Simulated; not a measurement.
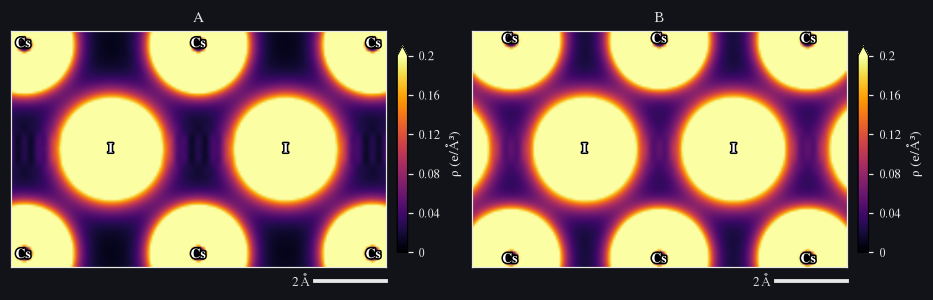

CsI. The valence pseudo-density of two cells that differ in size and shape, on the (110) plane of each (indices in the axes of the calculation cell), at one length scale and on one colour scale: A has 43.5 Å³ an atom and B 40.4.

Space group P4/mmm.

Computed with DFT r2SCAN, scalar-relativistic, plane waves, PAW.

The density is the valence pseudo-density of a PAW calculation; it isn't the true density close to the nuclei.

What changes from the larger cell to the smaller?

Answer. From the larger cell to the smaller, the shortest Cs–I contact goes from 3.86 to 3.74 Å, and the density at its midpoint from 0.06 to 0.08 e/Å³; the pressure goes from 1.9 to 3.9 GPa; the Kohn–Sham gap goes from 3.6 eV to 4.1 eV.

Two timed runs behind this (r2SCAN single point; inputs of 2 atoms) needed 11 s of wall time each, on one thread of Arm Neoverse V1. The hosts were shared, so the times are rough. The program was a development build.
